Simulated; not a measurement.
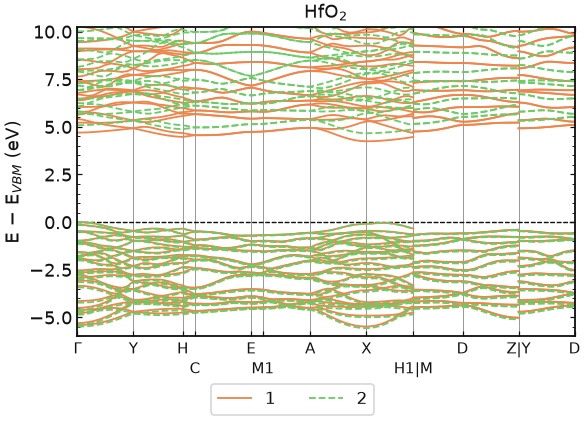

Band structures of monoclinic HfO2, space group P2_1/c (No. 14), 12 atoms in the cell (a = 5.12 Å, b = 5.19 Å, c = 5.28 Å, α = 90.00°, β = 99.35°, γ = 90.00°), by two methods on the same cell. Each is counted from its own valence-band top.

Question: Which curve is which? The methods: RPBE, r2SCAN.

Answer: 1 is RPBE; 2 is r2SCAN. RPBE gives a gap of 4.24 eV along the path and r2SCAN gives a gap of 4.66 eV along the path.

Settings. RPBE: built-in PAW, no spin polarisation, no spin-orbit coupling, 5×5×5 k mesh, 420 eV cutoff, Fermi-Dirac smearing of 0.05 eV. r2SCAN: built-in PAW, no spin polarisation, no spin-orbit coupling, 4×4×4 k mesh, 500 eV cutoff, Fermi-Dirac smearing of 0.05 eV.

In reduced coordinates of the cell that was run, Y is (0, 0, 0.5), H is (−0.433, 0, 0.573), C is (−0.5, 0, 0.5), E is (−0.5, 0.5, 0.5), M1 is (−0.567, 0.5, 0.427), A is (−0.5, 0.5, 0), X is (−0.5, 0, 0), H1 is (−0.567, 0, 0.427), M is (−0.433, 0.5, 0.573), D is (0, 0.5, 0.5) and Z is (0, 0.5, 0). Bands are joined in order of energy. The cell is at 0 GPa in r2SCAN and 11 GPa in RPBE. Spin-orbit coupling is left out, which matters for Hf. The PAW data sets were made with another functional. LDA, GGA and most meta-GGA functionals understate gaps.

Wall time of the runs with 12 atoms in the input: r2SCAN band structure, 12 s on 4 threads of AMD EPYC 9R45 (Zen 5); RPBE band structure, 40 s on 2 threads of Intel Xeon Platinum 8259CL (Skylake/Cascade Lake). Each time covers all that its run computed. The hosts were shared, and the program was a development build.
